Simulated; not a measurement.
System: Zr2N2S, space group P-3m1 (No. 164), 5 atoms in the cell, relaxed with r2SCAN.

Space group P-3m1 (No. 164). a = 3.618 Å, b = 3.618 Å, c = 6.439 Å, α = 90.00°, β = 90.00°, γ = 120.00°
| atom | site | symmetry | x | y | z |
| --- | --- | --- | --- | --- | --- |
| Zr | 2d | 3m. | 0.6667 | 0.3333 | 0.2960 |
| S | 1a | -3m. | 0.0000 | 0.0000 | 0.0000 |
| N | 2d | 3m. | 0.6667 | 0.3333 | 0.6342 |

Level of theory: PBE, built-in PAW set, no spin polarisation, no spin-orbit coupling, 12×12×4 k mesh, 420 eV cutoff.

What will the density of states look like?

There is a gap; over the k points computed it is 0.60 eV (indirect; the smallest direct gap on the k mesh is 1.63 eV). Within the window shown, the tallest peak of the filled states lies 4.2 eV under the valence-band top, at about 5.6 states per eV and cell.

LDA, GGA and most meta-GGA functionals understate gaps.

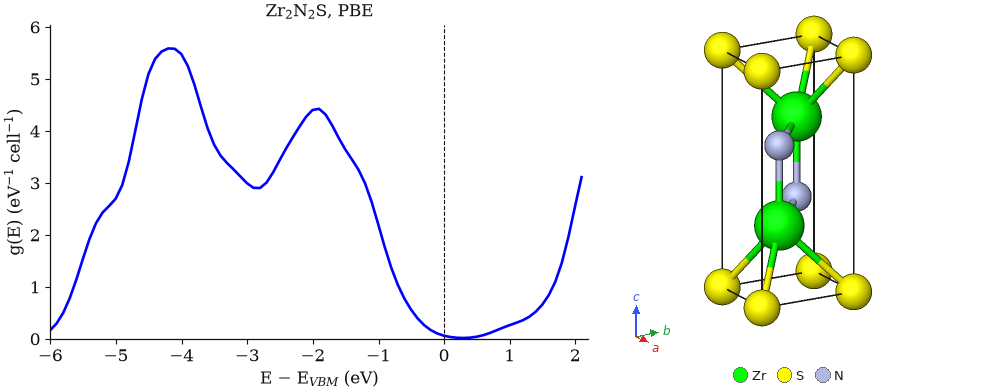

Density of states, beside the structure. Energies are counted from the top of the valence band. The DOS curve is built from the levels of the k mesh with Gaussians 0.55 eV wide, which also blur the band edges; ripples of that width can come from the mesh.

Run time: the PBE band structure behind this (5 atoms in its input) took 4.2 s of wall time on 2 threads of AMD EPYC 7R13 (Zen 3). The command was `dft run input.yaml --threads 2 --pin off --max-ram 29491MiB --backend cpu --events-out ev --progress --plain --runs-dir out`. The host was shared, and the program was a development build.
